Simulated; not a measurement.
Cell and atoms:

```yaml
crystal:
  lattice:
    - [6.33800, 0.00000, 0.00000]
    - [0.00000, 6.33800, 0.00000]
    - [0.00000, 0.00000, 6.33800]
  atoms:
    - { symbol: Ir, position: [0.50000, 0.00000, 0.00000] }
    - { symbol: Sn, position: [0.24290, 0.25000, 0.25000] }
    - { symbol: Sn, position: [0.74290, 0.75000, 0.25000] }
    - { symbol: Ir, position: [0.00000, 0.50000, 0.00000] }
    - { symbol: Sn, position: [0.74290, 0.25000, 0.75000] }
    - { symbol: Ir, position: [0.00000, 0.00000, 0.50000] }
    - { symbol: Sn, position: [0.74290, 0.25000, 0.25000] }
    - { symbol: Ir, position: [0.50000, 0.50000, 0.50000] }
    - { symbol: Sn, position: [0.24290, 0.75000, 0.75000] }
    - { symbol: Sn, position: [0.24290, 0.75000, 0.25000] }
    - { symbol: Sn, position: [0.24290, 0.25000, 0.75000] }
    - { symbol: Sn, position: [0.74290, 0.75000, 0.75000] }
```

> Describe what this structure looks like.

This is Sn$_{2}$Ir. Strictly the space group is I4mm (No. 107, within 0.01 Å). It is a distorted form of a face-centred cubic structure, space group Fm-3m (No. 225) within 0.25 Å: fluorite (CaF₂ type). There are 12 atoms in the cell: 8 Sn, 4 Ir. About every Ir there are eight Sn in a cubic arrangement at 2.72 to 2.77 Å. Around each Sn lie four Ir in a tetrahedral arrangement at 2.72 to 2.77 Å. The bonds build a three-dimensional framework.

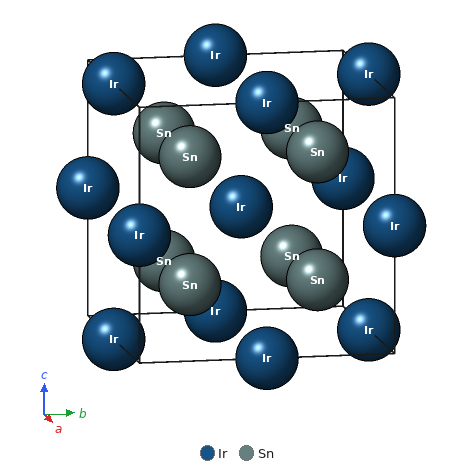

Structure drawing (spheres-only), viewed slightly off an axis. The edges of the drawn cell (a repeat of the simulation cell) are marked. Colours: tin teal, iridium blue.

It goes back to a structure as deposited in the Crystallography Open Database. The cell was then strained or its atoms displaced on purpose. A calculation with the program used it as input.

At this level of theory the run's own cell isn't at rest (compressed, at 6 GPa), so its distances can differ from those at equilibrium, the more so the softer the solid.

Run time: the PBE single point behind this (3 atoms in its input) took 15 s (wall time) on one thread (processor not recorded). The program was a development build.
